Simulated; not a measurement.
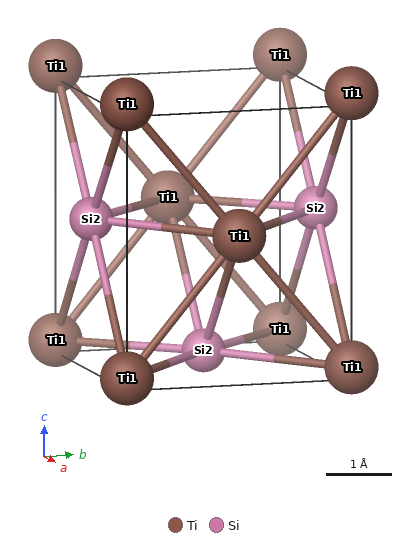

**Figure 1.** The input geometry of the first run (ball-and-stick view of the cell 2 times as large as that of the calculation, set on its symmetry axes, seen slightly off an axis; atoms are numbered from 1 in the order of the input). An atom can appear more than once, as a periodic image.

## Two runs on TiSi

System: TiSi (Amm2, 2 atoms in the cell).
Method of the first run: DFT r2SCAN, scalar-relativistic, plane waves, PAW, no spin polarisation.

The structure derives from a Materials Project entry. Text and figures count atoms from 1; the logs count them from 0 in places.

### Input file, the first run
```yaml
crystal:
  lattice:
    - [3.798949, 0.0, 0.0]
    - [0.0, 1.806697, 2.139481]
    - [0.0, -1.806697, 2.139481]
  atoms:
    - { symbol: Ti, position: [0.0, 0.044836, 0.044836] }
    - { symbol: Si, position: [0.5, 0.556664, 0.556664] }
basis:
  ecutwfc: 500
kpoints:
  mp_grid: { grid: [12, 16, 16] }
hamiltonian:
  xc: r2scan
scf:
  occupations: { method: gaussian, width: 0.1 }
output:
  forces: true
  stress: true
  eigenvalues: true
  populations: true
```

Command:
```bash
dft run input.yaml --threads 1 --pin off --max-ram 2560MiB --backend cpu --events-out ev --progress --plain --runs-dir out
```

Hardware: 1 thread of Arm Neoverse V1, 24 GiB of memory available, shared host.

### Output, shortened to warnings, some set-up lines, iterations and results (the first run)
```
Basis set: ecut = 500 eV, 741 PW (Γ), exchange–correlation on 120×96×96 points (64 copies of the dense FFT grid, shifted against one another)
Symmetry: 4 space group operations
k-points: 511 of 3072 (time reversal used)
Initial density: superposition of atomic densities (neutral atoms: chi_scale 0, normalization atom), corrected by the library's trained network
[...]
SCF iter   1: F=—  HF=-3144.463805 eV  |F-HF|=—  |Δ(HF+E_count)|=         —  Δρ=1.37e-2  dr2=5.36e-2  dr2_τ=2.13e-2  ethr=1.77e-3  ⟨swp⟩=5.0  Hψ=34930  notcnv=0
SCF iter   2: F=—  HF=-3144.501144 eV  |F-HF|=—  |Δ(HF+E_count)|=   3.73e-2  Δρ=4.25e-3  dr2=3.26e-3  dr2_τ=7.76e-4  ethr=3.35e-4  ⟨swp⟩=2.9  Hψ=15856  notcnv=0  defer=8
SCF iter   3: F=—  HF=-3144.501842 eV  |F-HF|=—  |Δ(HF+E_count)|=   6.98e-4  Δρ=1.92e-3  dr2=6.66e-4  dr2_τ=4.58e-5  ethr=2.04e-5  ⟨swp⟩=2.0  Hψ=8296  notcnv=0  defer=8
SCF iter   4: F=—  HF=-3144.502251 eV  |F-HF|=—  |Δ(HF+E_count)|=   4.10e-4  Δρ=7.52e-4  dr2=2.69e-4  dr2_τ=1.26e-5  ethr=4.16e-6  ⟨swp⟩=2.6  Hψ=9588  notcnv=0  defer=8
SCF iter   5: F=—  HF=-3144.502215 eV  |F-HF|=—  |Δ(HF+E_count)|=   3.59e-5  Δρ=1.23e-4  dr2=1.55e-6  dr2_τ=2.36e-7  ethr=1.68e-6  ⟨swp⟩=2.2  Hψ=7527  notcnv=0  defer=8
SCF iter   6: F=—  HF=-3144.502219 eV  |F-HF|=—  |Δ(HF+E_count)|=   4.08e-6  Δρ=1.58e-5  dr2=4.63e-8  dr2_τ=2.32e-9  ethr=6.25e-10  ⟨swp⟩=3.1  Hψ=24816  notcnv=0
SCF iter   7: F=-3144.502219 eV  HF=-3144.502219 eV  |F-HF|=1.36e-9  |Δ(HF+E_count)|=   7.30e-9  Δρ=3.80e-6  dr2=1.76e-9  dr2_τ=8.03e-11  ethr=2.89e-10  ⟨swp⟩=2.2  Hψ=19167  …
SCF 1 converged in 7 iterations: F = -3144.502219 eV  dr2 = 1.76e-9
SCF converged after 7 iterations
Free energy (F): -3144.502219 eV
Harris-Foulkes:  -3144.502219 eV  (|F-HF|=1.36e-9)
Internal energy: -3144.495612 eV  (E = F + TS)
E sigma→0 (E₀):  -3144.498916 eV
Entropy (-TS):   -0.006607 eV (-3.304 meV/atom)
Fermi energy:    13.328134 eV
--- Per-component energies (eV) ---
  E_band       = -143.873010
  E_kinetic    = 316.701819
  E_local      = -956.438291  (includes V_loc(G=0)·N_el)
  E_nonlocal   = 32.226813
  E_hartree    = 410.687380
  E_xc         = -146.302007
  E_vxc        = -185.601544  (∫ρ·V_xc dr)
  E_paw        = -1576.684825  (= ΣΔE_a)
  E_vpaw       = -183.462762  (= ΣTr[D̂ρ^β])
  E_aug_tail   = 0.000097  (compensation charges beyond the density's cutoff)
  E_vtau       = 11.325610  (kinetic-family band-sum trace: ∫τ·v_τ [+ j·A + Jᵃ·Aᵃ] dr)
  E_ewald      = -1224.356707
  E_core_change = -0.329890  (= ΣΔE_core)
  E_smearing   = -0.006607  (= −TS)
  E_closure    = 0.000000  (closes the sum)
  Σ components = -3144.502219   (vs F -3144.502219, Δ=0.00e0)
--- Forces (eV/Å), atoms counted from 1 ---
  atom   1  Ti    -0.00000000     0.00000000     0.04344613
  atom   2  Si     0.00000000    -0.00000000    -0.04341825
  max |Σ_I F_I| component: 2.79e-5 eV/Å
--- Stress (GPa, compression-positive) ---
       -1.192701      -0.000000      -0.000000
       -0.000000      -1.224835       0.000000
       -0.000000       0.000000      -3.374351
  P = ⅓ Tr σ = -1.9306 GPa (-19.306 kbar)
--- Löwdin populations: 2 sites ---
  site symbol       q [e]
     0     Ti     11.5610
     1     Si      4.2958
  spilling = 0.008950 (of n_electrons = 16.000000)
```

The input of the second run differs as follows (lines with − go, lines with + come):
```diff
-  mp_grid: { grid: [12, 16, 16] }
+  mp_grid: { grid: [6, 6, 6] }
-  populations: true
```

How does the second run compare with the first run?

The free energy of the second run is 2.6 meV per atom higher, which measures how much it depends on this numerical setting. The pressure goes from −1.93 to −1.71 GPa. The number of SCF iterations is the same. The irreducible k-points go from 511 to 52. On the same kind of shared host the second run took about 0.1 times as long.

### Output, shortened to warnings, some set-up lines, iterations and results (the second run)
```
Basis set: ecut = 500 eV, 741 PW (Γ), exchange–correlation on 120×96×96 points (64 copies of the dense FFT grid, shifted against one another)
Symmetry: 4 space group operations
k-points: 52 of 216 (time reversal used)
Initial density: superposition of atomic densities (neutral atoms: chi_scale 0, normalization atom), corrected by the library's trained network
[...]
SCF iter   1: F=—  HF=-3144.457260 eV  |F-HF|=—  |Δ(HF+E_count)|=         —  Δρ=1.33e-2  dr2=4.75e-2  dr2_τ=2.16e-2  ethr=1.77e-3  ⟨swp⟩=5.0  Hψ=3586  notcnv=0
SCF iter   2: F=—  HF=-3144.496073 eV  |F-HF|=—  |Δ(HF+E_count)|=   3.88e-2  Δρ=4.66e-3  dr2=4.09e-3  dr2_τ=7.09e-4  ethr=2.97e-4  ⟨swp⟩=2.6  Hψ=1602  notcnv=0  defer=2
SCF iter   3: F=—  HF=-3144.496692 eV  |F-HF|=—  |Δ(HF+E_count)|=   6.19e-4  Δρ=2.08e-3  dr2=8.55e-4  dr2_τ=4.66e-5  ethr=2.56e-5  ⟨swp⟩=2.3  Hψ=847  notcnv=0  defer=2
SCF iter   4: F=—  HF=-3144.497086 eV  |F-HF|=—  |Δ(HF+E_count)|=   3.94e-4  Δρ=9.11e-4  dr2=3.32e-4  dr2_τ=1.87e-5  ethr=5.34e-6  ⟨swp⟩=2.7  Hψ=975  notcnv=0  defer=2
SCF iter   5: F=—  HF=-3144.497056 eV  |F-HF|=—  |Δ(HF+E_count)|=   2.93e-5  Δρ=1.47e-4  dr2=1.88e-6  dr2_τ=2.82e-7  ethr=2.07e-6  ⟨swp⟩=2.1  Hψ=761  notcnv=0  defer=2
SCF iter   6: F=—  HF=-3144.497056 eV  |F-HF|=—  |Δ(HF+E_count)|=   3.80e-7  Δρ=1.95e-5  dr2=7.22e-8  dr2_τ=3.13e-9  ethr=6.25e-10  ⟨swp⟩=3.2  Hψ=2585  notcnv=0
SCF iter   7: F=-3144.497056 eV  HF=-3144.497056 eV  |F-HF|=1.23e-9  |Δ(HF+E_count)|=   9.67e-9  Δρ=3.73e-6  dr2=2.02e-9  dr2_τ=7.63e-11  ethr=4.51e-10  ⟨swp⟩=2.6  Hψ=2062  …
SCF 1 converged in 7 iterations: F = -3144.497056 eV  dr2 = 2.02e-9
SCF converged after 7 iterations
Free energy (F): -3144.497056 eV
Harris-Foulkes:  -3144.497056 eV  (|F-HF|=1.23e-9)
Internal energy: -3144.491173 eV  (E = F + TS)
E sigma→0 (E₀):  -3144.494115 eV
Entropy (-TS):   -0.005883 eV (-2.942 meV/atom)
Fermi energy:    13.258690 eV
--- Per-component energies (eV) ---
  E_band       = -143.738487
  E_kinetic    = 316.722481
  E_local      = -956.592753  (includes V_loc(G=0)·N_el)
  E_nonlocal   = 32.247126
  E_hartree    = 410.822694
  E_xc         = -146.311908
  E_vxc        = -185.619040  (∫ρ·V_xc dr)
  E_paw        = -1576.692312  (= ΣΔE_a)
  E_vpaw       = -183.471185  (= ΣTr[D̂ρ^β])
  E_aug_tail   = 0.000097  (compensation charges beyond the density's cutoff)
  E_vtau       = 11.329224  (kinetic-family band-sum trace: ∫τ·v_τ [+ j·A + Jᵃ·Aᵃ] dr)
  E_ewald      = -1224.356707
  E_core_change = -0.329890  (= ΣΔE_core)
  E_smearing   = -0.005883  (= −TS)
  E_closure    = -0.000000  (closes the sum)
  Σ components = -3144.497056   (vs F -3144.497056, Δ=0.00e0)
--- Forces (eV/Å), atoms counted from 1 ---
  atom   1  Ti    -0.00000000     0.00000000     0.04686893
  atom   2  Si     0.00000000     0.00000000    -0.04683771
  max |Σ_I F_I| component: 3.12e-5 eV/Å
--- Stress (GPa, compression-positive) ---
       -1.961622      -0.000000      -0.000000
       -0.000000      -0.994982       0.000000
       -0.000000       0.000000      -2.171648
  P = ⅓ Tr σ = -1.7094 GPa (-17.094 kbar)
```

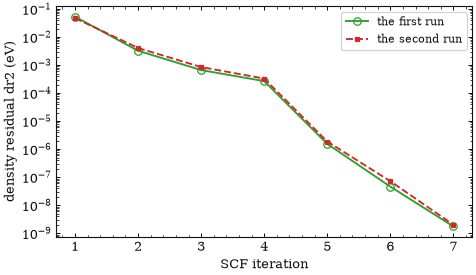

**Figure 2.** Convergence of the two runs: density residual dr2 against the SCF iteration. The first run takes 7 iterations in all, and the second run takes 7.

### The two runs side by side

```tsv
quantity	the first run	the second run
outcome	converged	converged
free energy per atom (eV)	−1572.2511	−1572.2485
energy per atom, smearing taken to zero (eV)	−1572.2495	−1572.2471
gap on the mesh (eV)	0.00	0.00
pressure (GPa)	−1.93	−1.71
largest force (eV/Å)	0.043	0.047
SCF iterations	7	7
irreducible k-points	511	52
plane waves at Γ	741	741
wall time (shared host)	61 s	6.2 s
```
